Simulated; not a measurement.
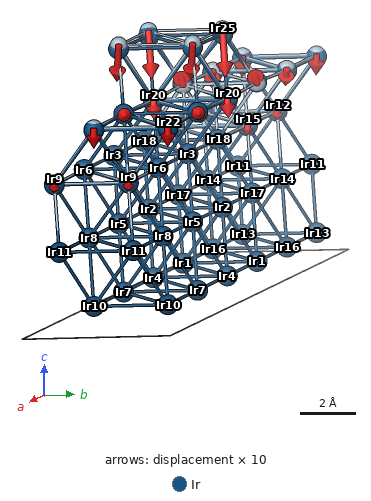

A constrained relaxation of a slab of composition Ir (cut from the Fm-3m phase). The starting structure is drawn faded, the final one solid; red arrows show the displacements, 10 times their true length.

Style: ball-and-stick. Shown: the 1 × 2 repeat of the cell, outlined in the plane, without the vacuum (origin shifted), slightly off an axis.

Case: stripe over 2 of 6 cells, two steps. 12 atoms are held fixed.

Computed with DFT PBE, scalar-relativistic, plane waves, PAW.

Input
```yaml
crystal:
  lattice:
    - [16.4218237492, 0.0, 0.0]
    - [-1.3684853124, 2.3702860905, 0.0]
    - [0.0, 0.0, 20.9389086292]
  atoms:
    - { symbol: Ir, position: [0.0, 0.0, 0.0716369715] }
    - { symbol: Ir, position: [0.0555555556, 0.6666666667, 0.1783630285] }
    - { symbol: Ir, position: [0.1111111111, 0.3333333333, 0.2850890856] }
    - { symbol: Ir, position: [0.1666666667, 0.0, 0.0716369715] }
    - { symbol: Ir, position: [0.2222222222, 0.6666666667, 0.1783630285] }
    - { symbol: Ir, position: [0.2777777778, 0.3333333333, 0.2850890856] }
    - { symbol: Ir, position: [0.3333333333, 0.0, 0.0716369715] }
    - { symbol: Ir, position: [0.3888888889, 0.6666666667, 0.1783630285] }
    - { symbol: Ir, position: [0.4444444444, 0.3333333333, 0.2850890856] }
    - { symbol: Ir, position: [0.5, 0.0, 0.0716369715] }
    - { symbol: Ir, position: [0.5555555556, 0.6666666667, 0.1783630285] }
    - { symbol: Ir, position: [0.6111111111, 0.3333333333, 0.2850890856] }
    - { symbol: Ir, position: [0.6666666667, 0.0, 0.0716369715] }
    - { symbol: Ir, position: [0.7222222222, 0.6666666667, 0.1783630285] }
    - { symbol: Ir, position: [0.7777777778, 0.3333333333, 0.2850890856] }
    - { symbol: Ir, position: [0.8333333333, 1.0, 0.0716369715] }
    - { symbol: Ir, position: [0.8888888889, 0.6666666667, 0.1783630285] }
    - { symbol: Ir, position: [0.9444444444, 0.3333333333, 0.2850890856] }
    - { symbol: Ir, position: [0.0, 0.0, 0.3918151427] }
    - { symbol: Ir, position: [0.1666666667, 0.0, 0.3918151427] }
    - { symbol: Ir, position: [0.3333333333, 0.0, 0.3918151427] }
    - { symbol: Ir, position: [0.5, 0.0, 0.3918151427] }
    - { symbol: Ir, position: [0.6666666667, 0.0, 0.3918151427] }
    - { symbol: Ir, position: [0.8333333333, 0.0, 0.3918151427] }
    - { symbol: Ir, position: [0.0555555556, 0.6666666667, 0.4985411997] }
    - { symbol: Ir, position: [0.2222222222, 0.6666666667, 0.4985411997] }
basis:
  ecutwfc: 420
kpoints:
  mp_grid: { grid: [2, 12, 1] }
hamiltonian:
  xc: pbe
scf:
  occupations: { method: gaussian, width: 0.1 }
output:
  forces: true
  eigenvalues: true
  populations: true
relax:
  adjacent_minimum: "off"
  f_tol: 0.02
  max_steps: 45
  constraints: [{ sites: [0, 1, 3, 4, 6, 7, 9, 10, 12, 13, 15, 16] }]
efield:
  axis: 3
  dipole_correction: true
  ramp_width: 0.04
```

Command:
```bash
dft run input.yaml --threads 4 --pin off --max-ram 9216MiB --backend cpu --events-out ev --progress --plain --runs-dir out
```

> What happened in the run?

The energy falls by 0.413 eV per cell of the calculation in 3 accepted moves (4 points after the start). Largest force component left free by the constraints: 1.2 eV/Å at the start, 0.019 eV/Å at the end. The line search rejected the trial step at point 3 of the run, counted from 0. Ir25 moves most: 0.19 Å at 33° to the normal (−c side). The lattice vectors keep their values. Some distances before and after: Ir25–Ir26 2.737 → 2.593 Å, Ir19–Ir20 2.737 → 2.869 Å, Ir20–Ir25 2.737 → 2.627 Å, Ir20–Ir26 2.737 → 2.641 Å.

A run of the PBE relaxation behind this (26 atoms in its input) took 3.4 min on 4 threads of Intel Xeon 6975P-C (Granite Rapids), with a peak memory of 4.7 GiB. The host was shared, and the program was a development build.
